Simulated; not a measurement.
Given this structure:

```xyz
40
Lattice="-4.8086 -2.7762 4.3749 4.8086 -2.7762 4.3749 0.0000 5.5525 4.3749" Properties=species:S:1:pos:R:3 pbc="T T T"
Lu    0.0000    0.0000    1.7221
Al   -0.0059   -2.7725    6.3032
Al   -2.3980    1.3914    6.3032
Al    2.4040    1.3811    6.3032
Al    0.0000    0.0000    4.6122
Al   -0.0029   -2.7146    8.9711
Al   -2.3495    1.3598    8.9711
Al    2.3524    1.3548    8.9711
Al    0.0000    0.0000    8.5219
Al   -0.0210    2.7422    4.1226
Al    2.3853   -1.3529    4.1226
Al   -2.3643   -1.3893    4.1226
Al    0.0000    0.0000   11.1894
Al    0.0013    2.7144    6.8149
Al    2.3501   -1.3583    6.8149
Al   -2.3513   -1.3561    6.8149
O     0.9362    1.3685    7.6717
O    -3.8904    1.4006    7.7008
O    -1.4649   -2.7567    7.6265
O    -1.5380    0.0480    3.3489
O    -0.7286    1.4409    5.4835
O    -0.7491   -1.2424    9.8461
O    -2.8825   -2.6545    5.4186
O     1.6925   -2.6847    5.5086
O     0.7171   -1.4950    7.6717
O     0.8105    1.3079    3.3489
O     3.1582    2.6689    7.7008
O    -1.6549    2.6470    7.6265
O    -1.6533    0.1265    7.6717
O     3.1198    0.1097    7.6265
O     0.7274   -1.3559    3.3489
O     0.7322   -4.0695    7.7008
O     1.6122   -0.0894    5.4835
O    -3.1713   -0.1234    5.5086
O    -0.7014    1.2700    9.8461
O    -0.8576    3.8236    5.4186
O    -0.8836   -1.3515    5.4835
O     3.7402   -1.1691    5.4186
O     1.4788    2.8081    5.5086
O     1.4505   -0.0276    9.8461
```

What crystal do these data define?

The structure is one of LuAl15O24. The space group is R3 (No. 146); the lattice is rhombohedral (trigonal R). Counting shared atoms by their share gives 1 Lu, 15 Al, 24 O, or 40 atoms. Al bonds to six O in a distorted octahedral arrangement at 1.82 to 2.04 Å. The bonds build a three-dimensional framework.

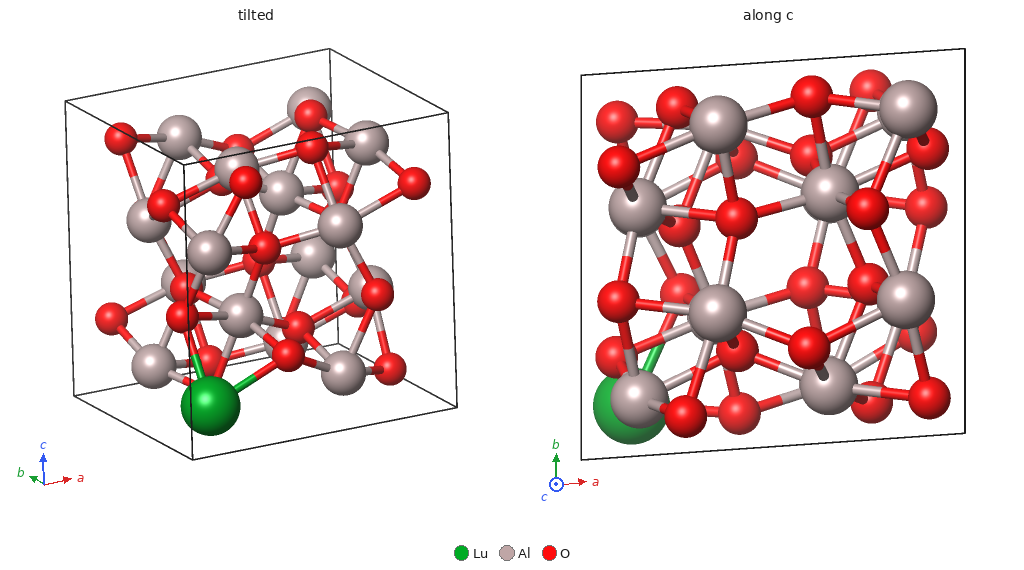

View slightly off an axis and along the c axis, drawn as a ball-and-stick model. The edges of the simulation cell are marked.

The initial geometry was a structure listed in the Materials Project, repeated into a supercell with a point defect put in. The atoms were relaxed in a fixed cell with the program, DFT PBE, scalar-relativistic, plane waves, PAW.

Cost: the PBE relaxation behind this (40 atoms in its input) took 18 s of wall time on 8 threads of Arm Neoverse V1, with a peak memory of 0.86 GiB. The command was `dft run input.yaml --threads 8 --pin off --max-ram 16384MiB --backend cpu --events-out ev --progress --plain --runs-dir out`. The host was shared, so the time is rough. The program was a development build.
